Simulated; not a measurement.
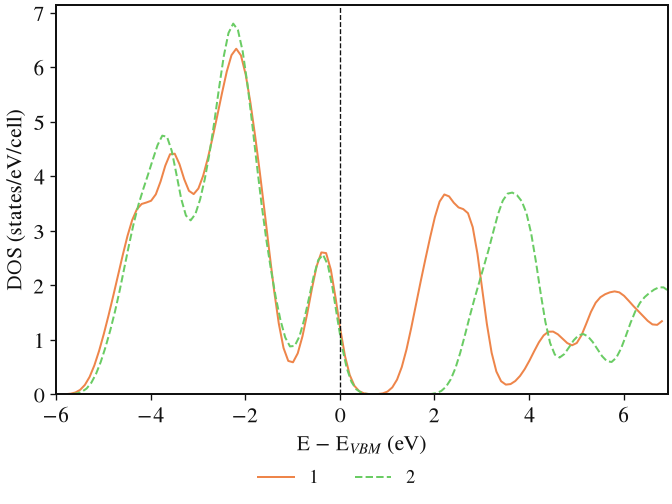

Total densities of states of CdI2-type MnBr$_{2}$, space group P-3m1, 3 atoms in the cell (a = 3.820 Å, c = 6.190 Å (hexagonal axes)), by two methods on the same cell. The DOS curves are built from the levels of the k mesh with Gaussians 0.55 eV wide, which also blur the band edges; ripples of that width can come from the mesh. Each is counted from its own valence-band top.

Q: Which curve is which? The methods: r2SCAN (LAPW), PBE.

A: 1 is PBE; 2 is r2SCAN (LAPW). PBE gives a gap of 1.42 eV and r2SCAN (LAPW) gives a gap of 2.52 eV.

Settings. PBE: built-in PAW, collinear spin, ferromagnetic start, no spin-orbit coupling, 8×8×4 k mesh, 420 eV cutoff, Gaussian smearing of 0.01 eV. r2SCAN (LAPW): all-electron LAPW, collinear spin, ferromagnetic start, no spin-orbit coupling, 8×8×5 k mesh, Fermi-Dirac smearing of 0.05 eV.

Gaps are the smallest over all k points computed. The two runs differ in basis as well. The run ends ferromagnetic, with 5.00 μB a cell. The cell's inner coordinates are idealised or old. Spin-orbit coupling is left out, which matters for Br. The magnetic state is the one that this start led to; another may lie lower. LDA, GGA and most meta-GGA functionals understate gaps.

Wall-clock times: r2SCAN band structure (3 atoms), 22 s on 4 threads of Arm Neoverse V2; PBE phonon run, 64 s on 2 threads of AMD EPYC 9R45 (Zen 5). Launch command of the longer: `dft run input.yaml --threads 2 --pin off --max-ram 5632MiB --backend cpu --events-out ev --progress --plain --runs-dir out`. Each time covers all that its run computed. The hosts were shared, so the times are rough. The program was a development build.
